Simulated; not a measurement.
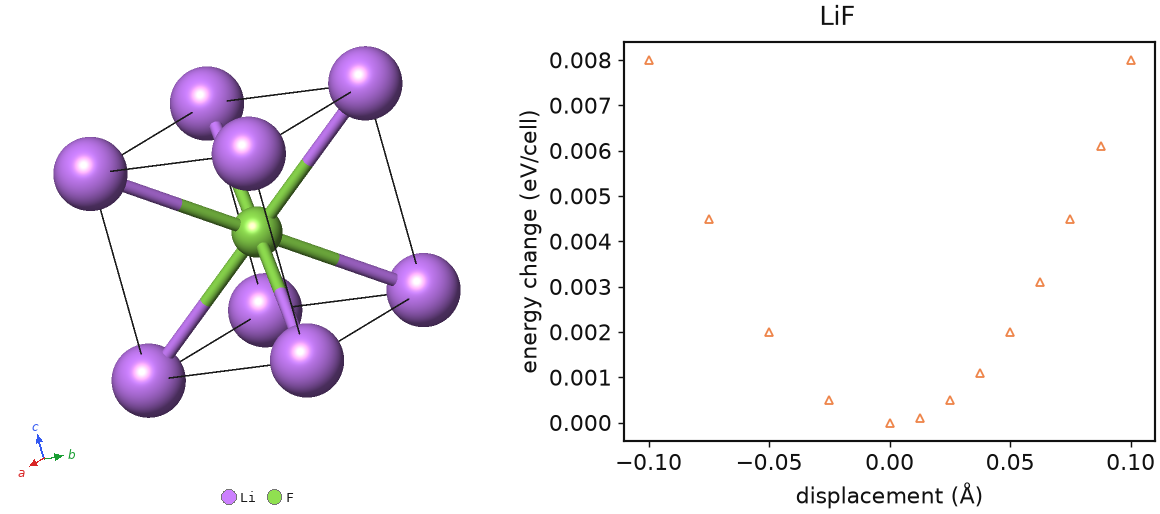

The figure shows the energy change against displacement for LiF, space group Fm-3m (No. 225). The cell is drawn beside the plot.

Structure:
```yaml
crystal:
  lattice:
    - [0.00000, 2.01400, 2.01400]
    - [2.01400, 0.00000, 2.01400]
    - [2.01400, 2.01400, 0.00000]
  atoms:
    - { symbol: Li, position: [0.00000, 0.00000, 0.00000] }
    - { symbol: F, position: [0.50000, 0.50000, 0.50000] }
```

How it was computed, with an electronic-structure code: all atoms of one element of a crystal moved along a line, all else fixed, by plane-wave density functional theory with PAW datasets, free energies less that of the undisturbed cell, pressure positive in compression; scalar-relativistic. Level: PBE, no spin polarisation.

- wave cutoff: 420 eV
- k mesh: 10×10×10
- occupations: Gaussian
- smearing width: 0.05 eV
- k shift: (0, 0, 0) (mesh steps)
- start: as given
- moved element: Li
- direction: (0, −0.7071, −0.7071) (Cartesian unit vector)

The points at displacement −0.075, −0.025, 0.05 and 0.1 follow from computed ones by symmetry.

From this curve and the settings, what does the calculation give for the force along the direction (sum over moved atoms), pressure and gap on the k mesh at the same points?

The force along the direction (sum over moved atoms) falls from 0.1625 eV/Å at displacement −0.1000 Å to −0.1625 eV/Å at 0.1000 Å, and changes sign near 0.000 Å. The pressure goes from 2.519 GPa at displacement −0.1000 Å to 2.519 GPa at 0.1000 Å, not monotonically, with a low of 2.120 GPa at 0.0000 Å. The gap on the k mesh stays open and runs from 9.074 eV at displacement −0.1000 Å to 9.074 eV at 0.1000 Å, with its largest value, 9.089 eV, at 0.0000 Å.

```csv
displacement (Å),force along the direction (sum over moved atoms) (eV/Å),pressure (GPa),gap on the k mesh (eV)
-0.1000,0.1625,2.519,9.074
-0.0750,0.1205,2.344,9.080
-0.0500,0.0796,2.220,9.085
-0.0250,0.0396,2.146,9.088
0.0000,0.0000,2.120,9.089
0.0125,-0.0198,2.127,9.089
0.0250,-0.0396,2.146,9.088
0.0375,-0.0595,2.177,9.087
0.0500,-0.0796,2.220,9.085
0.0625,-0.1000,2.276,9.083
0.0750,-0.1205,2.344,9.080
0.0875,-0.1413,2.425,9.077
0.1000,-0.1625,2.519,9.074
```

Caveats: reference crystal is not relaxed.

Cost: 9 of the runs behind this (PBE single point; inputs of 2 atoms) needed 0.7 to 4.1 s of wall time each (median 4 s), on one thread of Arm Neoverse N1 or Arm Neoverse V1. Launch command: `dft run input.yaml --threads 1 --pin off --max-ram 2560MiB --backend cpu --events-out ev --progress --plain --runs-dir out`. The hosts were shared with other jobs. The program was a development build.
